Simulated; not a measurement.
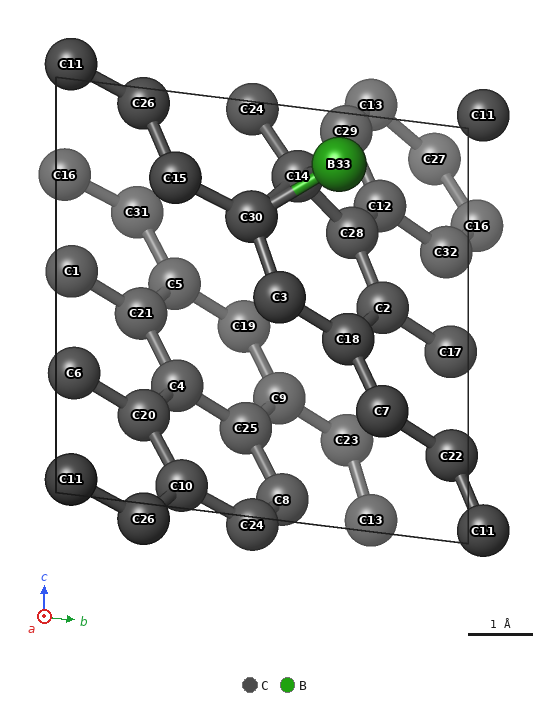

The structure as given in the input (ball-and-stick view of the cell of the calculation, along the a axis; atoms are numbered from 1 in the order of the input). An atom can appear more than once, as a periodic image.

**Nudged elastic band, with input and output: BC32 (part 1 of 4)**

- system: BC32 (defect cell, 33 atoms in the cell)
- method: DFT PBE+D3(BJ), scalar-relativistic, plane waves, PAW, spin-polarised

The structure derives from a Materials Project entry. It belongs to a series of runs on one base structure; here: climbing-image band for the jump of B by 0.61 A. Figures and captions count atoms from 1; the log counts them from 0 in places.

### Log
```
Warning: neb: disabling space-group detection — the band's intermediate images generally break the endpoint symmetry, so no spatial operation reduces the k-mesh or symmetrises the density, except that a semilocal band can use its path's symmetry ahead of convergence; time reversal is kept, so that k and −k are solved as one point where they differ and the mesh holds both, and exact exchange and, on two spinor components, a DFT+U term hold to it where the run has them: on two components no moment then forms, and a state that bears one, which a typed moment (crystal.atoms[].spin; refused beside efield: under a hybrid functional) reaches, can lie lower, under hf by electronvolts; crystal.symmetry.detect: false (a key that needs symmetry detection or time reversal refuses this as the deck is read) with time_reversal: false beside it drops time reversal too
Engine: dft, x86_64-unknown-linux-gnu
Pseudopotentials: kind: paw
Pseudopotential: C, paw, valence charge 4, recommended cutoff 420 eV (normal), C.paw
Pseudopotential: B, paw, valence charge 3, recommended cutoff 420 eV (normal), B.paw
Functional definition: PBE
  parameter kappa = 0.804
  parameter beta = 0.06672455060314922
  exchange = pbe_x(kappa = kappa, mu = beta*pi^2/3)
  correlation = pbe_c(beta = beta)
parallel-image band execution: 4 concurrent image workers
NEB image 0
Crystal: 33 atoms, lattice volume = 284.053 Å³
Basis set: ecut = 420 eV, 5517 PW (Γ), exchange–correlation on 90×90×90 points (8 copies of the dense FFT grid, shifted against one another)
Bands: 99, of which v1, the nominal top of the filled ones, is band 66 counted from 1 (65 counted from 0)
Symmetry: 1 space group operations
k-points: 4 of 8 (time reversal used)
Non-local potential: C, projectors of the file, l = 0: 2, l = 1: 2, l = 2: 1
Non-local potential: B, projectors of the file, l = 0: 2, l = 1: 2, l = 2: 1
PAW form: soft (Blöchl's): semilocal exchange-correlation on the pseudo side does not see the compensation charge
PAW one-centre angular grid: C, 110 points (default); XC on 64 Gauss nodes
PAW one-centre angular grid: B, 110 points (default); XC on 64 Gauss nodes
Initial density: superposition of atomic densities (chi_scale 0.1, normalization cell, long waves kept (reshape's long-wave potential 0.10 eV rms))
Starting moments: Σ|m| = 0.39 μB on 21 of 33 sites
Initial wavefunctions: pseudopotential atomic-orbital guess
Functional: x = pbe(κ = 0.804, μ = 0.2195149727645171), c = pbe(β = 0.06672455060314922)
SCF iter   1: F=—  HF=-8201.926285 eV  |F-HF|=—  |Δ(HF+E_count)|=         —  Δρ=6.49e-2 (↑6.46e-2 ↓6.49e-2)  dr2=4.24e1  dr2_m=2.78e-3  M=0.417 μB ∫|m|=0.421 μB  β_m=0.30  ethr=3.10e-3  ⟨swp⟩=6.2  Hψ=3558  notcnv=0  defer=150
preconditioner: auto → Resta (q_TF=auto, 2.398 Å⁻¹)  ε∞=3.4  [insulator: Δε(μ)=0.039 eV  Ē_g=16.124 eV  σ=0.020 eV  W_gap=0.83  n_scr=74 (ndim 8)  ℏωp=25.2 eV  f_vac=0.000  D(μ)=10.78/eV (n_scr^D=86)  ε∞_Penn≈3.4]
spin=Collinear: Resta preconditioning applied to the charge; magnetization (m = ρ↑ − ρ↓) channel mixes plain (no charge-response kernel on spin).
SCF iter   2: F=—  HF=-8193.813452 eV  |F-HF|=—  |Δ(HF+E_count)|=    8.11e0  Δρ=4.55e-2 (↑4.53e-2 ↓4.55e-2)  dr2=2.15e1  dr2_m=2.00e-3  M=0.463 μB ∫|m|=0.469 μB  β_m=0.30  ethr=3.10e-3  ⟨swp⟩=3.0  Hψ=1488  notcnv=0  defer=216
SCF iter   3: F=—  HF=-8185.349619 eV  |F-HF|=—  |Δ(HF+E_count)|=    8.46e0  Δρ=6.97e-3 (↑6.68e-3 ↓6.97e-3)  dr2=3.89e-1  dr2_m=1.47e-3  M=0.492 μB ∫|m|=0.498 μB  β_m=0.30  ethr=3.10e-3  ⟨swp⟩=3.2  Hψ=1206  notcnv=0  defer=216
SCF iter   4: F=—  HF=-8185.411776 eV  |F-HF|=—  |Δ(HF+E_count)|=   6.22e-2  Δρ=4.15e-3 (↑4.05e-3 ↓4.15e-3)  dr2=1.27e-1  dr2_m=8.80e-4  M=0.498 μB ∫|m|=0.508 μB  β_m=0.30  ethr=2.97e-4  ⟨swp⟩=2.0  Hψ=950  notcnv=0  defer=220
SCF iter   5: F=—  HF=-8185.481096 eV  |F-HF|=—  |Δ(HF+E_count)|=   6.93e-2  Δρ=1.61e-3 (↑1.61e-3 ↓1.51e-3)  dr2=3.22e-2  dr2_m=5.10e-4  M=0.499 μB ∫|m|=0.512 μB  β_m=0.30  ethr=9.70e-5  ⟨swp⟩=2.8  Hψ=1092  notcnv=0  defer=220
SCF iter   6: F=—  HF=-8185.496496 eV  |F-HF|=—  |Δ(HF+E_count)|=   1.54e-2  Δρ=8.97e-4 (↑8.97e-4 ↓8.37e-4)  dr2=4.64e-3  dr2_m=2.99e-4  M=0.500 μB ∫|m|=0.515 μB  β_m=0.30  ethr=2.46e-5  ⟨swp⟩=2.4  Hψ=1054  notcnv=0  defer=220
SCF iter   7: F=—  HF=-8185.498456 eV  |F-HF|=—  |Δ(HF+E_count)|=   1.96e-3  Δρ=5.25e-4 (↑5.25e-4 ↓4.26e-4)  dr2=1.29e-3  dr2_m=1.74e-4  M=0.500 μB ∫|m|=0.516 μB  β_m=0.30  ethr=3.54e-6  ⟨swp⟩=2.0  Hψ=1125  notcnv=0  defer=220
Mixer restart at iter 7: flushing history
spin-set hold released at iteration 7 (site moments contracting): the magnetisation degrees of freedom join the quasi-Newton model from the next iteration; the mixer history was flushed
SCF iter   8: F=—  HF=-8185.499127 eV  |F-HF|=—  |Δ(HF+E_count)|=   6.70e-4  Δρ=3.80e-4 (↑3.80e-4 ↓3.15e-4)  dr2=6.95e-4  dr2_m=1.01e-4  M=0.500 μB ∫|m|=0.518 μB  β_m=0.65  ethr=9.86e-7  ⟨swp⟩=1.0  Hψ=572  notcnv=0  defer=220
SCF iter   9: F=—  HF=-8185.500241 eV  |F-HF|=—  |Δ(HF+E_count)|=   1.11e-3  Δρ=5.97e-5 (↑5.83e-5 ↓5.97e-5)  dr2=3.41e-5  dr2_m=3.02e-6  M=0.500 μB ∫|m|=0.523 μB  β_m=0.73  ethr=5.30e-7  ⟨swp⟩=2.0  Hψ=1096  notcnv=0  defer=220
SCF iter  10: F=—  HF=-8185.500187 eV  |F-HF|=—  |Δ(HF+E_count)|=   5.34e-5  Δρ=2.43e-5 (↑2.43e-5 ↓2.00e-5)  dr2=5.27e-6  dr2_m=3.56e-7  M=0.500 μB ∫|m|=0.524 μB  β_m=0.87  ethr=2.60e-8  ⟨swp⟩=2.0  Hψ=1207  notcnv=0  defer=220
SCF iter  11: F=—  HF=-8185.500195 eV  |F-HF|=—  |Δ(HF+E_count)|=   7.33e-6  Δρ=5.54e-6 (↑5.54e-6 ↓5.16e-6)  dr2=3.41e-7  dr2_m=2.05e-8  M=0.500 μB ∫|m|=0.524 μB  β_m=0.81  ethr=4.02e-9  ⟨swp⟩=2.0  Hψ=1098  notcnv=0  defer=220
iter 12 did not close the SCF: its close was put off for a magnetic moment that had not settled (scf_convergence_deferred on its scf_iter line)
SCF iter  12: F=-8185.500195 eV  HF=-8185.500195 eV  |F-HF|=5.46e-10  |Δ(HF+E_count)|=   3.60e-8  Δρ=2.26e-6 (↑2.26e-6 ↓2.00e-6)  dr2=3.04e-8  dr2_m=6.52e-9  M=0.500 μB ∫|m|=0.524 μB  β_m=0.90  ethr=7.63e-11  ⟨swp⟩=4.0  Hψ=2271  notcnv=0
iter 13 did not close the SCF: its close was put off for a magnetic moment that had not settled (scf_convergence_deferred on its scf_iter line)
SCF iter  13: F=-8185.500195 eV  HF=-8185.500195 eV  |F-HF|=1.40e-9  |Δ(HF+E_count)|=   1.67e-8  Δρ=5.99e-7 (↑5.71e-7 ↓5.99e-7)  dr2=4.10e-9  dr2_m=3.60e-10  M=0.500 μB ∫|m|=0.524 μB  β_m=0.87  ethr=2.32e-11  ⟨swp⟩=1.1  Hψ=1922  notcnv=0
SCF iter  14: F=-8185.500195 eV  HF=-8185.500195 eV  |F-HF|=1.64e-11  |Δ(HF+E_count)|=  7.95e-10  Δρ=2.43e-7 (↑2.43e-7 ↓1.82e-7)  dr2=4.04e-10  dr2_m=5.36e-11  M=0.500 μB ∫|m|=0.524 μB  ethr=3.13e-12  ⟨swp⟩=1.0  Hψ=1874  notcnv=0
SCF 1 converged in 14 iterations: F = -8185.500195 eV  dr2 = 4.04e-10
  greatest PAW one-centre occupation: 0.675 electrons in one spin orbital (limit 2), on the C atom at site 2 (counted from 0), in its partial waves of l = 0
NSCF: frozen V_eff on 4 k-points
NEB image 6
SCF iter   1: F=—  HF=-8201.925741 eV  |F-HF|=—  |Δ(HF+E_count)|=         —  Δρ=6.49e-2 (↑6.45e-2 ↓6.49e-2)  dr2=4.24e1  dr2_m=3.05e-3  M=0.406 μB ∫|m|=0.408 μB  β_m=0.30  ethr=3.10e-3  ⟨swp⟩=6.2  Hψ=3566  notcnv=0  defer=154
preconditioner: auto → Resta (q_TF=auto, 2.398 Å⁻¹)  ε∞=3.4  [insulator: Δε(μ)=0.036 eV  Ē_g=16.123 eV  σ=0.020 eV  W_gap=0.80  n_scr=74 (ndim 8)  ℏωp=25.2 eV  f_vac=0.000  D(μ)=11.84/eV (n_scr^D=98)  ε∞_Penn≈3.4]
spin=Collinear: Resta preconditioning applied to the charge; magnetization (m = ρ↑ − ρ↓) channel mixes plain (no charge-response kernel on spin).
SCF iter   2: F=—  HF=-8193.813352 eV  |F-HF|=—  |Δ(HF+E_count)|=    8.11e0  Δρ=4.55e-2 (↑4.53e-2 ↓4.55e-2)  dr2=2.15e1  dr2_m=2.21e-3  M=0.457 μB ∫|m|=0.460 μB  β_m=0.30  ethr=3.10e-3  ⟨swp⟩=3.0  Hψ=1488  notcnv=0  defer=216
SCF iter   3: F=—  HF=-8185.349384 eV  |F-HF|=—  |Δ(HF+E_count)|=    8.46e0  Δρ=6.98e-3 (↑6.69e-3 ↓6.98e-3)  dr2=3.89e-1  dr2_m=1.59e-3  M=0.489 μB ∫|m|=0.494 μB  β_m=0.30  ethr=3.10e-3  ⟨swp⟩=3.2  Hψ=1206  notcnv=0  defer=216
SCF iter   4: F=—  HF=-8185.411659 eV  |F-HF|=—  |Δ(HF+E_count)|=   6.23e-2  Δρ=4.15e-3 (↑4.06e-3 ↓4.15e-3)  dr2=1.27e-1  dr2_m=9.86e-4  M=0.497 μB ∫|m|=0.505 μB  β_m=0.30  ethr=2.97e-4  ⟨swp⟩=2.0  Hψ=950  notcnv=0  defer=220
SCF iter   5: F=—  HF=-8185.481074 eV  |F-HF|=—  |Δ(HF+E_count)|=   6.94e-2  Δρ=1.62e-3 (↑1.62e-3 ↓1.52e-3)  dr2=3.23e-2  dr2_m=5.79e-4  M=0.499 μB ∫|m|=0.510 μB  β_m=0.30  ethr=9.70e-5  ⟨swp⟩=2.8  Hψ=1092  notcnv=0  defer=220
SCF iter   6: F=—  HF=-8185.496555 eV  |F-HF|=—  |Δ(HF+E_count)|=   1.55e-2  Δρ=9.06e-4 (↑9.06e-4 ↓8.49e-4)  dr2=4.72e-3  dr2_m=3.40e-4  M=0.500 μB ∫|m|=0.513 μB  β_m=0.30  ethr=2.46e-5  ⟨swp⟩=2.2  Hψ=1040  notcnv=0  defer=220
SCF iter   7: F=—  HF=-8185.498416 eV  |F-HF|=—  |Δ(HF+E_count)|=   1.86e-3  Δρ=5.34e-4 (↑5.34e-4 ↓4.38e-4)  dr2=1.30e-3  dr2_m=1.99e-4  M=0.500 μB ∫|m|=0.515 μB  β_m=0.30  ethr=3.61e-6  ⟨swp⟩=2.0  Hψ=1129  notcnv=0  defer=220
Mixer restart at iter 7: flushing history
spin-set hold released at iteration 7 (site moments contracting): the magnetisation degrees of freedom join the quasi-Newton model from the next iteration; the mixer history was flushed
SCF iter   8: F=—  HF=-8185.499111 eV  |F-HF|=—  |Δ(HF+E_count)|=   6.95e-4  Δρ=3.87e-4 (↑3.87e-4 ↓3.24e-4)  dr2=6.98e-4  dr2_m=1.16e-4  M=0.500 μB ∫|m|=0.517 μB  β_m=0.65  ethr=9.94e-7  ⟨swp⟩=1.0  Hψ=572  notcnv=0  defer=220
SCF iter   9: F=—  HF=-8185.500242 eV  |F-HF|=—  |Δ(HF+E_count)|=   1.13e-3  Δρ=6.25e-5 (↑5.90e-5 ↓6.25e-5)  dr2=3.42e-5  dr2_m=3.55e-6  M=0.500 μB ∫|m|=0.522 μB  β_m=0.73  ethr=5.33e-7  ⟨swp⟩=2.0  Hψ=1096  notcnv=0  defer=220
SCF iter  10: F=—  HF=-8185.500187 eV  |F-HF|=—  |Δ(HF+E_count)|=   5.53e-5  Δρ=2.52e-5 (↑2.52e-5 ↓2.02e-5)  dr2=5.28e-6  dr2_m=4.27e-7  M=0.500 μB ∫|m|=0.524 μB  β_m=0.87  ethr=2.61e-8  ⟨swp⟩=2.0  Hψ=1207  notcnv=0  defer=220
SCF iter  11: F=—  HF=-8185.500195 eV  |F-HF|=—  |Δ(HF+E_count)|=   7.37e-6  Δρ=5.76e-6 (↑5.76e-6 ↓5.73e-6)  dr2=3.86e-7  dr2_m=2.34e-8  M=0.500 μB ∫|m|=0.524 μB  β_m=0.80  ethr=4.03e-9  ⟨swp⟩=2.0  Hψ=1098  notcnv=0  defer=220
iter 12 did not close the SCF: its close was put off for a magnetic moment that had not settled (scf_convergence_deferred on its scf_iter line)
SCF iter  12: F=-8185.500195 eV  HF=-8185.500194 eV  |F-HF|=1.27e-9  |Δ(HF+E_count)|=   4.34e-8  Δρ=2.38e-6 (↑2.38e-6 ↓2.09e-6)  dr2=3.17e-8  dr2_m=7.50e-9  M=0.500 μB ∫|m|=0.524 μB  β_m=0.90  ethr=7.63e-11  ⟨swp⟩=4.0  Hψ=2278  notcnv=0
iter 13 did not close the SCF: its close was put off for a magnetic moment that had not settled (scf_convergence_deferred on its scf_iter line)
SCF iter  13: F=-8185.500195 eV  HF=-8185.500195 eV  |F-HF|=2.02e-9  |Δ(HF+E_count)|=   1.86e-8  Δρ=6.43e-7 (↑6.29e-7 ↓6.43e-7)  dr2=4.88e-9  dr2_m=3.90e-10  M=0.500 μB ∫|m|=0.524 μB  β_m=0.86  ethr=2.42e-11  ⟨swp⟩=1.2  Hψ=1923  notcnv=0
SCF iter  14: F=-8185.500195 eV  HF=-8185.500195 eV  |F-HF|=9.37e-11  |Δ(HF+E_count)|=  6.76e-10  Δρ=2.39e-7 (↑2.39e-7 ↓2.17e-7)  dr2=5.43e-10  dr2_m=4.78e-11  M=0.500 μB ∫|m|=0.524 μB  ethr=3.73e-12  ⟨swp⟩=1.0  Hψ=1848  notcnv=0
SCF 2 converged in 14 iterations: F = -8185.500195 eV  dr2 = 5.43e-10
[... from here on the iterations of each SCF are left out, up to the last one ...]
NSCF: frozen V_eff on 4 k-points
NEB end point (image 0): max|allowed force component| = 4.956e-3 eV/Å (the criterion of neb.relax_end_points is 1.000e-2)
NEB end point (image 6): max|allowed force component| = 4.957e-3 eV/Å (the criterion of neb.relax_end_points is 1.000e-2)
NEB image 1
preconditioner: auto → Resta (q_TF=auto, 2.398 Å⁻¹)  ε∞=3.4  [insulator: Δε(μ)=0.079 eV  Ē_g=16.141 eV  σ=0.020 eV  W_gap=0.99  n_scr=74 (ndim 8)  ℏωp=25.2 eV  f_vac=0.000  D(μ)=0.29/eV (n_scr^D=0)  ε∞_Penn≈3.4]
spin=Collinear: Resta preconditioning applied to the charge; magnetization (m = ρ↑ − ρ↓) channel mixes plain (no charge-response kernel on spin).
spin-set hold released at iteration 7 (site moments contracting): the magnetisation degrees of freedom join the quasi-Newton model from the next iteration; the mixer history was flushed
WARN: the starting moments were not kept: the SCF closed with an absolute magnetisation of 7.8e-5 μB, where they sum to 0.39 μB in size (21 sites). That is at most 0.1 of that sum. Measured as dr2_m measures the in/out step, that magnetisation stands 2.0e-10 eV from none, at or under the dr2_threshold of 1.0e-7 eV: it is no larger than a step whose dr2_m would equal this threshold. The system may hold no moment; this SCF shows only that its start led to no more than that. To try another start: raise the starting moments (crystal.atoms[].spin, magnetization.per_species, magnetization.initial_magnetization, or on a non-collinear deck that types none of these the spinor_matrix: blocks that start its atoms; where the total moment is fixed, keep their sum and leave initial_magnetization as it is; typed ones take the place of any that the run laid by itself, positive ones on a crystal's lanthanoids without a Hubbard term where scf.initial_density.shell_occupations: [] is typed) or, if the notice of its spin-set hold's release reads "site moments contracting" or "site moments show no strong build", lengthen the hold (scf.mixing.spin_hold: { on: { confirm: 4 } }). Each may lead to a state that holds a moment. A second SCF, from the converged charge density, with the starting moments and any scf.initial_density.shell_occupations laid on it anew, would have followed, and was not run: the deck does not ask for one (magnetization.retry_lost_moments is false, the default). To let it run, set magnetization.retry_lost_moments: true and run the deck again, where that key's refused combinations let it; where memory then withholds it, that run's warning says so.
SCF 3 converged in 15 iterations: F = -8185.413414 eV  dr2 = 1.49e-10
NEB image 2
preconditioner: auto → Kerker (q_TF=auto, 2.398 Å⁻¹)  [metal: Δε(μ)=0.008 eV  Ē_g=16.140 eV  σ=0.020 eV  W_gap=0.21  n_scr=74 (ndim 8)  ℏωp=25.2 eV  f_vac=0.000  D(μ)=24.20/eV (n_scr^D=286)]
spin=Collinear: Kerker preconditioning applied to the charge; magnetization (m = ρ↑ − ρ↓) channel mixes plain (no charge-response kernel on spin).
spin-set hold released at iteration 7 (site moments contracting): the magnetisation degrees of freedom join the quasi-Newton model from the next iteration; the mixer history was flushed
SCF 4 converged in 17 iterations: F = -8185.249188 eV  dr2 = 1.18e-9
NEB image 3
preconditioner: auto → Resta (q_TF=auto, 2.398 Å⁻¹)  ε∞=3.4  [insulator: Δε(μ)=0.025 eV  Ē_g=16.130 eV  σ=0.020 eV  W_gap=0.61  n_scr=74 (ndim 8)  ℏωp=25.2 eV  f_vac=0.000  D(μ)=13.49/eV (n_scr^D=128)  ε∞_Penn≈3.4]
spin=Collinear: Resta preconditioning applied to the charge; magnetization (m = ρ↑ − ρ↓) channel mixes plain (no charge-response kernel on spin).
spin-set hold released at iteration 7 (site moments contracting): the magnetisation degrees of freedom join the quasi-Newton model from the next iteration; the mixer history was flushed
the starting moments were not kept: the SCF closed with an absolute magnetisation of 2.6e-5 μB, where they sum to 0.39 μB in size (21 sites). That is at most 0.1 of that sum. Measured as dr2_m measures the in/out step, that magnetisation stands 2.5e-11 eV from none, at or under the dr2_threshold of 1.0e-7 eV: it is no larger than a step whose dr2_m would equal this threshold.
SCF 5 converged in 15 iterations: F = -8185.207920 eV  dr2 = 5.70e-11
NEB image 4
preconditioner: auto → Kerker (q_TF=auto, 2.398 Å⁻¹)  [metal: Δε(μ)=0.008 eV  Ē_g=16.139 eV  σ=0.020 eV  W_gap=0.21  n_scr=74 (ndim 8)  ℏωp=25.2 eV  f_vac=0.000  D(μ)=24.70/eV (n_scr^D=310)]
spin=Collinear: Kerker preconditioning applied to the charge; magnetization (m = ρ↑ − ρ↓) channel mixes plain (no charge-response kernel on spin).
spin-set hold released at iteration 9 (site moments contracting): the magnetisation degrees of freedom join the quasi-Newton model from the next iteration; the mixer history was flushed
SCF 6 converged in 18 iterations: F = -8185.249188 eV  dr2 = 5.98e-10
```

A run of the PBE+D3(BJ) path search behind this (33 atoms in its input) took 7.4 min of wall time on 4 threads of Intel Xeon Platinum 8581C (Emerald Rapids), with a peak memory of 2.2 GiB. Command: `dft run input.yaml --threads 4 --pin off --max-ram 8192MiB --backend cpu --events-out ev --progress --plain --runs-dir out`. The host was shared, so the time is rough. The program was a development build.
